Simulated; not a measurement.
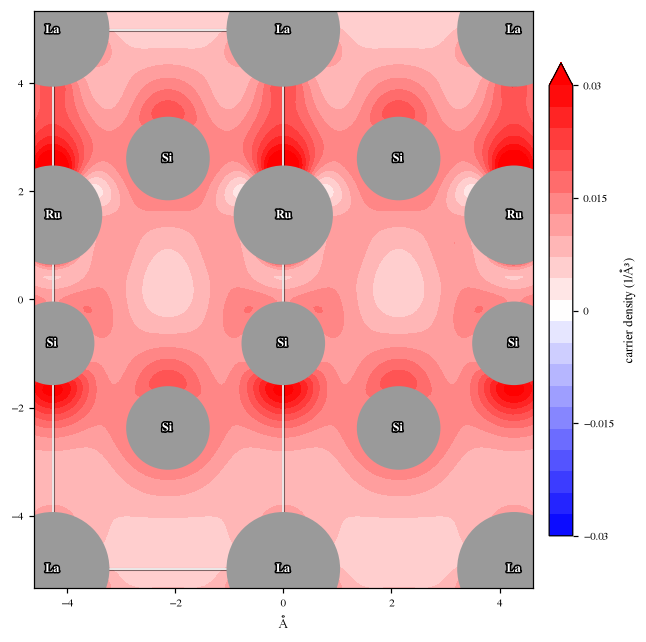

Figure 1: LaSi3Ru. Where the hole sits when 0.25 electron is taken from the 5-atom cell of the calculation (uniform compensating background, atoms fixed); the change of density for each carrier, counted positive where the carrier is: a map on the (100) plane of the conventional cell, with grey discs over the atomic cores. Cores are masked to 1.0 Å (La), 0.8 Å (Si) and 0.9 Å (Ru).

Space group I4mm. The cell comes from a database of computed structures, not from a measurement.

Computed with an electronic-structure code, DFT PBE, scalar-relativistic, plane waves, PAW.

The plotted fields are those of the smooth pseudo-waves, so they aren't physical inside the PAW spheres.

**Where does the doped charge go?**

The hole is spread through the whole cell, and no element is preferred much beyond its share of the volume, though the map shows lobes and thin regions outside the cores. Over the whole cell, outside the cores, it is densest at the edge of the masked core of Ru. The counter-flow of charge adds up to under 0.1 e for each carrier. These are shares of the net change, screening included; the states that take the carrier can be more concentrated.

Run times: 68 s (hole) and 70 s (base cell), on 2 threads of Arm Neoverse N1 (shared host).
